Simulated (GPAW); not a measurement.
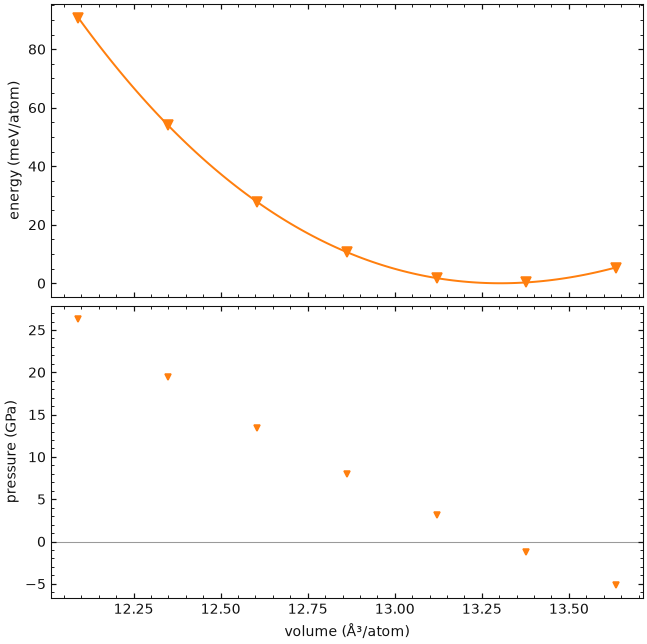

The plot gives the computed energy and pressure against volume for SiRh, space group P2_13 (No. 198).

The given structure:
```
CELL_PARAMETERS angstrom
4.68608 0.00000 0.00000
0.00000 4.68608 0.00000
0.00000 0.00000 4.68608
ATOMIC_POSITIONS crystal
Rh 0.15329 0.15329 0.15329
Rh 0.34671 0.84671 0.65329
Rh 0.65329 0.34671 0.84671
Rh 0.84671 0.65329 0.34671
Si 0.84190 0.84190 0.84190
Si 0.65810 0.15810 0.34190
Si 0.34190 0.65810 0.15810
Si 0.15810 0.34190 0.65810
```

Method: PAW DFT in plane waves, on a grid or in atomic orbitals, no spin polarisation; energies at scaled volumes of the given cell, shape and fractions fixed, counted from the fit's minimum, third-order Birch-Murnaghan fit (GPAW 26.7.0). Level: PW91.

- k mesh: 4×4×4
- occupations: Fermi–Dirac
- smearing width: 0.05 eV
- potentials: PAW data sets made by gpaw setup for the functional
- wave cutoff: 600 eV
- program settings: basis pw

### How stiff is the solid, and where is its volume at rest?

A third-order Birch–Murnaghan fit gives V0 = 13.30 Å³/atom, B0 = 219 GPa and B′ = 4.8.

### Read off the course of the pressure.

It falls from 26.30 GPa at volume 12.09 Å³/atom to −5.09 GPa at 13.63 Å³/atom, and changes sign near 13.31 Å³/atom.

Limits of the calculation: the atomic fractions, and in a volume scan the shape, are frozen while scaling, which makes layered, chain and framework solids too stiff.

Cost: the PW91 equation of state behind this (8 atoms in its input) took 7.9 min on one thread of AMD EPYC 7B13 (Zen 3). The host was shared with other jobs.
